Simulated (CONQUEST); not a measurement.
**Energy of ZrSiTe along an even scaling of the cell**

System: ZrSiTe (P4/nmm, 6 atoms in the cell).
Method: Kohn-Sham DFT of a periodic cell, LDA, PseudoDojo NC LDA, no spin polarisation (CONQUEST 1.3).

The 7 runs differ only in the geometry, by an even scaling of the cell at fixed fractional positions. The structure derives from an entry of the Crystallography Open Database.

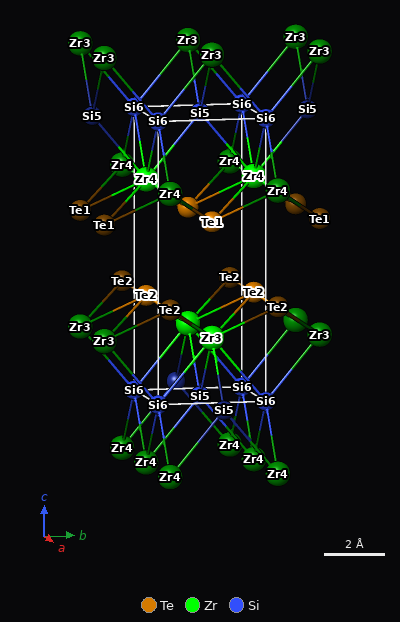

Figure 1. The structure of run 4 (ball-and-stick view of the cell of the calculation, seen slightly off an axis; neighbours outside the cell are drawn fainter; atoms are numbered from 1 in the order of the input).

### Input of run 4
```
IO.Title ZrSiTe
IO.Coordinates coords.dat
IO.FractionalAtomicCoords T
IO.Iprint 2
IO.Iprint_init 1
General.NumberOfSpecies 3
General.PseudopotentialType hamann
AtomMove.TypeOfRun static
AtomMove.FullStress T
Grid.PointsAlongX 36
Grid.PointsAlongY 36
Grid.PointsAlongZ 96
DM.SolutionMethod diagon
Diag.MPMesh T
Diag.GammaCentred T
Diag.MPMeshX 7
Diag.MPMeshY 7
Diag.MPMeshZ 3
Diag.kT 0.00183747
minE.SCTolerance 1e-6
SC.MaxIters 100
IO.AtomChargeOutput T
%block ChemicalSpeciesLabel
1 127.600 Te
2 91.220 Zr
3 28.090 Si
%endblock
```

Command:
```bash
OMP_NUM_THREADS=1 Conquest
```

Lattice vectors (Å) and fractional positions of run 4:
```
   3.690000    0.000000    0.000000
   0.000000    3.690000    0.000000
   0.000000    0.000000    9.560000
Te  0.000000  0.500000  0.640000
Te  0.500000  0.000000  0.360000
Zr  0.000000  0.500000  0.230000
Zr  0.500000  0.000000  0.770000
Si  0.500000  0.500000  0.000000
Si  0.000000  0.000000  0.000000
```

Run 3 has the same physical settings and fractional positions; its lattice vectors (Å) are:
```
   3.665234    0.000000    0.000000
   0.000000    3.665234    0.000000
   0.000000    0.000000    9.495837
```

### Results, with one run withheld

```csv
run,volume per atom (Å³),"free energy per atom, from the lowest run given (meV)",pressure (GPa)
1,20.393,6.71,3.55
2,20.827,0.00,1.44
3,21.261,?,?
4,21.695,5.46,−3.23
5,22.129,16.66,−4.92
6,22.563,31.77,−6.36
7,22.997,51.19,−7.96
```

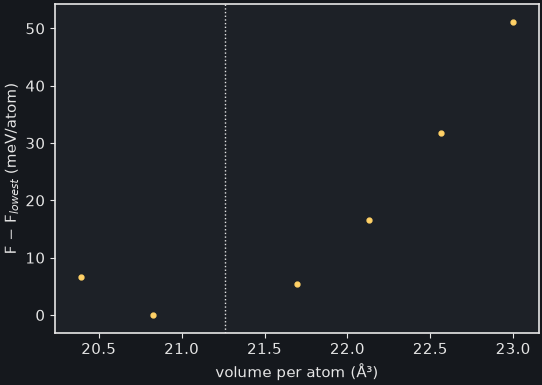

Figure 2. Free energy per atom of the runs given; the dotted line marks run 3.

Fit the runs given and predict run 3.

A cubic polynomial in V^(−2/3) (the Birch–Murnaghan form), fitted to the 6 runs given, misses them by at most 0.18 meV per atom. With x = V^(−2/3) − 0.12840 Å⁻², it reads F = 6.3886 − 5203.9 x + 9.1729e+05 x² + 4.9644e+06 x³ (meV per atom). At run 3 it gives −0.15 meV per atom, and the run itself gives −0.51. The slope of the fit gives a pressure −dF/dV of −1.09 GPa there, and the run prints −1.02 GPa. The two needn't agree exactly: the fit is approximate, and the printed stress carries an error of its own. The fit has its minimum at 21.049 Å³ per atom, where V d²F/dV² gives 112 GPa. Cell shape and fractional positions are held, so this is the stiffness under even scaling; the relaxed bulk modulus wasn't computed and can be far lower in a crystal of layers, chains or molecules like this one.

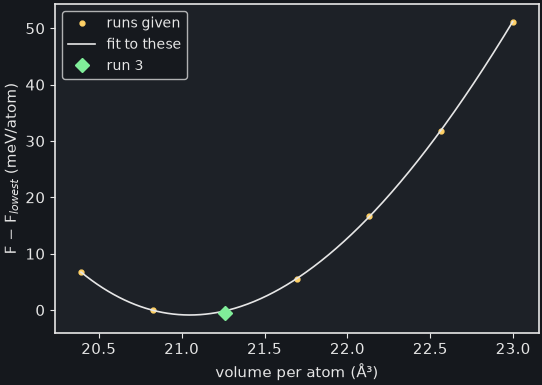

Figure 3. The fit and the withheld run.

### Some lines of the output (run 3)
```
[...]
          DFT Total Energy                 :      -319.290734946743441 Ha
          Free Energy (E-TS)               :      -319.292556458834497 Ha
          DFT Total Energy                 :      -319.291897336977399 Ha
          Free Energy (E-TS)               :      -319.292510634877885 Ha
          DFT Total Energy                 :      -319.292093281837481 Ha
          Free Energy (E-TS)               :      -319.292510266431236 Ha
          DFT Total Energy                 :      -319.292089891437456 Ha
          Free Energy (E-TS)               :      -319.292509493936166 Ha
          DFT Total Energy                 :      -319.292094639423226 Ha
          Free Energy (E-TS)               :      -319.292509192657576 Ha
          DFT Total Energy                 :      -319.292094533603063 Ha
      | Free Energy as E-TS      =      -319.292509192657576 Ha
      |* DFT total energy        =      -319.292094533603063 Ha
    force: Average pressure:     -1.02208583 GPa
```

Notes: With a small basis of atomic orbitals these values can differ much from converged plane-wave results.

Timing: 7 timed runs behind this (LDA equation of state) took 85 s to 1.8 min of wall time each (median 88 s), on one thread of Intel Xeon Platinum 8488C (Sapphire Rapids). The hosts were shared, so the times are rough.
